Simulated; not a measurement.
# Al$_{3}$GaN$_{4}$: 9 runs along one coordinate

System: Al$_{3}$GaN$_{4}$ (Pm, 8 atoms in the cell).
Method: DFT PBEsol, scalar-relativistic, plane waves, PAW, no spin polarisation.

The 9 runs differ only in the geometry, by a shift of atoms along one path in a fixed cell. The shift s is measured from run 5: Al1 moves along the Cartesian direction (−0.81, 0.00, −0.58). The structure derives from a Materials Project entry.

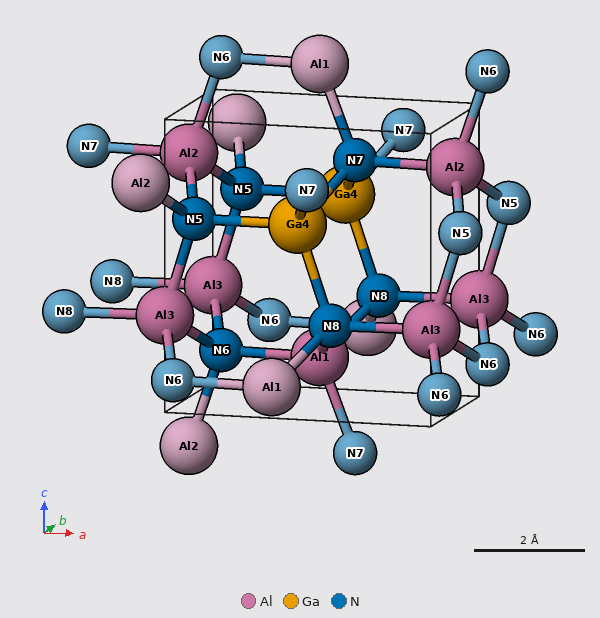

Figure 1. The structure of run 5 (ball-and-stick view of the cell of the calculation, seen slightly off an axis; neighbours outside the cell are drawn fainter; atoms are numbered from 1 in the order of the input). An atom can appear more than once, as a periodic image.

**Input of run 5**
```yaml
crystal:
  lattice:
    - [5.0434079743, 0.0, 0.0001149899]
    - [0.0, 3.1300738979, 0.0]
    - [-0.0032362578, 0.0, 5.4179919454]
  atoms:
    - { symbol: Al, position: [0.4921649212, 0.5, 0.1619584543] }
    - { symbol: Al, position: [0.0009207031, 0.5, 0.8348055926] }
    - { symbol: Al, position: [0.0010880657, 0.0, 0.3316926346] }
    - { symbol: Ga, position: [0.4994217128, 0.0, 0.6662009018] }
    - { symbol: "N", position: [0.1111724737, 0.0, 0.6663292504] }
    - { symbol: "N", position: [0.1224543244, 0.5, 0.1671578642] }
    - { symbol: "N", position: [0.6251234792, 0.5, 0.8401923549] }
    - { symbol: "N", position: [0.6231881982, 0.0, 0.3262928352] }
basis:
  ecutwfc: 420
kpoints:
  mp_grid: { grid: [6, 8, 4] }
hamiltonian:
  xc: pbesol
scf:
  occupations: { method: gaussian, width: 0.05 }
output:
  forces: true
  stress: true
  eigenvalues: true
```

Command:
```bash
dft run input.yaml --threads 2 --pin off --max-ram 5120MiB --backend cpu --events-out ev --progress --plain --runs-dir out
```

Lattice vectors (Å) and fractional positions of run 5:
```
   5.043408    0.000000    0.000115
   0.000000    3.130074    0.000000
  -0.003236    0.000000    5.417992
Al  0.492165  0.500000  0.161958
Al  0.000921  0.500000  0.834806
Al  0.001088  0.000000  0.331693
Ga  0.499422  0.000000  0.666201
N   0.111172  0.000000  0.666329
N   0.122454  0.500000  0.167158
N   0.625123  0.500000  0.840192
N   0.623188  0.000000  0.326293
```

Run 8 differs from it as follows:
```diff
-    - { symbol: Al, position: [0.4921649212, 0.5, 0.1619584543] }
+    - { symbol: Al, position: [0.4720021169, 0.5, 0.1485306747] }
```

**Results, with one run withheld**

```csv
run,shift s of Al1 (Å),"free energy per atom, from the lowest run given (meV)",pressure (GPa),gap on the mesh (eV),force along the path (eV/Å)
1,−0.2500,43.72,1.13,3.23,3.574
2,−0.2000,23.83,0.65,3.31,2.780
3,−0.1500,9.11,0.30,3.37,1.918
4,−0.1000,0.00,0.09,3.43,0.989
5,0.0000,0.19,0.12,3.44,−1.062
6,0.0500,10.30,0.39,3.35,−2.184
7,0.1000,27.63,0.84,3.20,−3.374
8,0.1250,?,?,?,?
9,0.1500,52.63,1.48,2.99,−4.638
```

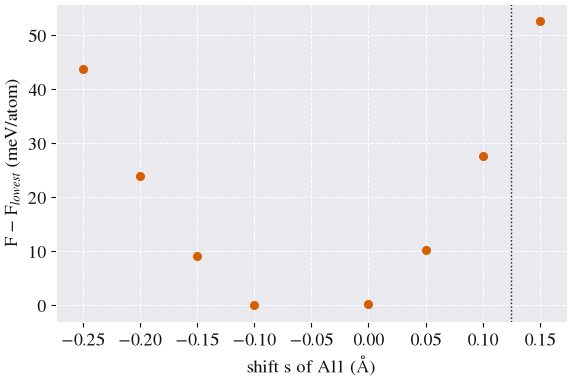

Figure 2. Free energy per atom of the runs given; the dotted line marks run 8.

Estimate the energy of run 8 from the others.

A cubic polynomial in the coordinate, fitted to the 8 runs given, misses them by at most 0.01 meV per atom. With x = s + 0.0500, it reads F = −3.1143 + 0.4537 x + 1282.2 x² + 545.19 x³ (meV per atom). At run 8 it gives 39.15 meV per atom, and the run itself gives 39.14. The slope of the fit gives a force −dF/ds of −3.995 eV/Å along the path (summed over the atoms that move), and the printed forces give −3.996 eV/Å. The fit has its minimum at s = −0.0502 Å. The gap on the mesh lies between 2.99 eV (run 9) and 3.44 eV (run 5); run 8 has 3.10 eV. These are gaps of this functional on this mesh, which can miss the band edges; they aren't the measured gap.

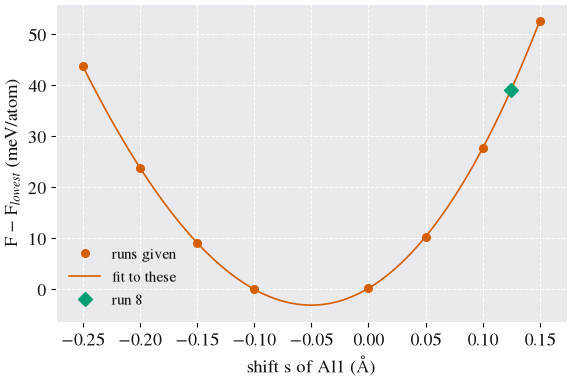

Figure 3. The fit and the withheld run.

**Output, shortened to warnings, some set-up lines, iterations and results (run 8)**
```
Basis set: ecut = 420 eV, 1681 PW (Γ), exchange–correlation on 72×48×80 points (8 copies of the dense FFT grid, shifted against one another)
Symmetry: 2 space group operations
k-points: 70 of 192 (time reversal used)
Initial density: superposition of atomic densities (neutral atoms: chi_scale 0, normalization atom), corrected by the library's trained network
[...]
SCF iter   1: F=—  HF=-6840.381943 eV  |F-HF|=—  |Δ(HF+E_count)|=         —  Δρ=1.11e-2  dr2=1.10e-1  ethr=1.77e-3  ⟨swp⟩=6.5  Hψ=10171  notcnv=0  defer=17
SCF iter   2: F=—  HF=-6840.350314 eV  |F-HF|=—  |Δ(HF+E_count)|=   3.16e-2  Δρ=1.77e-3  dr2=2.84e-3  ethr=2.63e-4  ⟨swp⟩=2.4  Hψ=3790  notcnv=0  defer=216
SCF iter   3: F=—  HF=-6840.349884 eV  |F-HF|=—  |Δ(HF+E_count)|=   4.30e-4  Δρ=9.28e-4  dr2=7.62e-4  ethr=6.76e-6  ⟨swp⟩=2.0  Hψ=2612  notcnv=0  defer=146
SCF iter   4: F=—  HF=-6840.349763 eV  |F-HF|=—  |Δ(HF+E_count)|=   1.21e-4  Δρ=3.15e-4  dr2=8.67e-5  ethr=1.81e-6  ⟨swp⟩=2.7  Hψ=3115  notcnv=0  defer=146
SCF iter   5: F=—  HF=-6840.349640 eV  |F-HF|=—  |Δ(HF+E_count)|=   1.23e-4  Δρ=9.58e-5  dr2=7.24e-6  ethr=2.06e-7  ⟨swp⟩=2.0  Hψ=3256  notcnv=0  defer=146
SCF iter   6: F=—  HF=-6840.349640 eV  |F-HF|=—  |Δ(HF+E_count)|=   3.33e-7  Δρ=3.18e-5  dr2=9.16e-7  ethr=1.72e-8  ⟨swp⟩=2.0  Hψ=3140  notcnv=0  defer=146
SCF iter   7: F=-6840.349640 eV  HF=-6840.349640 eV  |F-HF|=3.44e-8  |Δ(HF+E_count)|=   2.91e-7  Δρ=8.85e-6  dr2=7.22e-8  ethr=2.38e-10  ⟨swp⟩=7.2  Hψ=9466  notcnv=0
SCF 1 converged in 7 iterations: F = -6840.349640 eV  dr2 = 7.22e-8
SCF converged after 7 iterations
Free energy (F): -6840.349640 eV
Harris-Foulkes:  -6840.349640 eV  (|F-HF|=3.44e-8)
Internal energy: -6840.349640 eV  (E = F + TS)
E sigma→0 (E₀):  -6840.349640 eV
Fermi energy:    9.551722 eV
--- Per-component energies (eV) ---
  E_band       = 22.821511
  E_kinetic    = 723.223324
  E_local      = -3169.770205  (includes V_loc(G=0)·N_el)
  E_nonlocal   = 642.806844
  E_hartree    = 1395.040279
  E_xc         = -429.809807
  E_vxc        = -456.316113  (∫ρ·V_xc dr)
  E_paw        = -3809.349841  (= ΣΔE_a)
  E_vpaw       = -507.193335  (= ΣTr[D̂ρ^β])
  E_aug_tail   = 0.000297  (compensation charges beyond the density's cutoff)
  E_ewald      = -2193.523322
  E_core_change = 1.032790  (= ΣΔE_core)
  E_smearing   = -0.000000  (= −TS)
  E_closure    = -0.000000  (closes the sum)
  Σ components = -6840.349640   (vs F -6840.349640, Δ=0.00e0)
--- Forces (eV/Å), atoms counted from 1 ---
  atom   1  Al     3.46883273     0.00000000     2.01987565
  atom   2  Al    -0.46564963    -0.00000000    -0.14675722
  atom   3  Al    -0.76413844     0.00000000     0.07216390
  atom   4  Ga     0.24117873    -0.00000000    -0.74531646
  atom   5  N     -0.04561901     0.00000000     0.15213638
  atom   6  N     -1.60989690    -0.00000000    -0.23869341
  atom   7  N     -0.06771382    -0.00000000    -0.36437714
  atom   8  N     -0.75701017    -0.00000000    -0.74900913
  max |Σ_I F_I| component: 2.26e-5 eV/Å
--- Stress (GPa, compression-positive) ---
        4.974914      -0.000000      -1.385838
       -0.000000      -1.714904       0.000000
       -1.385906       0.000000       0.151290
  P = ⅓ Tr σ = 1.1371 GPa (11.371 kbar)
```

Run times: 9 timed runs behind this (PBEsol single point; inputs of 8 atoms) needed 7.3 to 7.9 s of wall time each (median 7.6 s), on 2 threads of AMD EPYC 7R43 (Zen 3). The hosts were shared with other jobs. The program was a development build.
